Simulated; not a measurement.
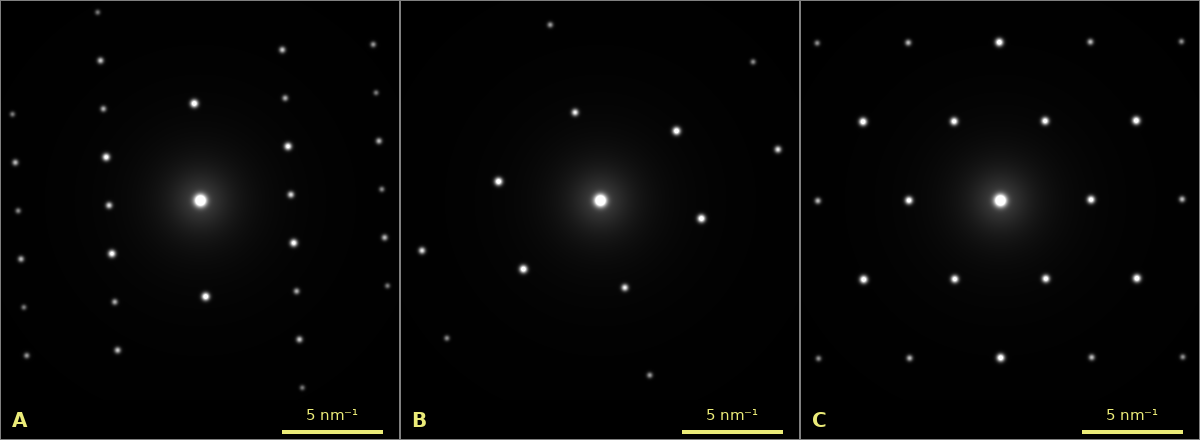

The patterns are kinematic simulations for 300 kV electrons (no multiple scattering; isotropic B = 0.5 Å²).

All three come from Co, space group P6_3/mmc (No. 194), a = 2.54 Å, c = 4.14 Å (hexagonal axes). Structure: the input geometry of an electronic-structure calculation (not necessarily at equilibrium).

Assign the zone axes [001], [100], [101] to A, B and C.

A is [100]: rectangular net of 0 0 1 (itself extinct) at d = 4.14 Å and 0 1 0 at d = 2.20 Å, at 90.0°. B is [101]: centred rectangular net of 0 1 0 at d = 2.20 Å and 1 0 -1 at d = 1.94 Å, at 63.8°. C is [001]: hexagonal net of 1 -1 0 at d = 2.20 Å and 1 0 0 at d = 2.20 Å, at 60.0°.

The run behind this (2 atoms in its input) took 24 s on 2 threads of Arm Neoverse V2, with a peak memory of 0.49 GiB. The host was shared, so the time is rough. The program was a development build.
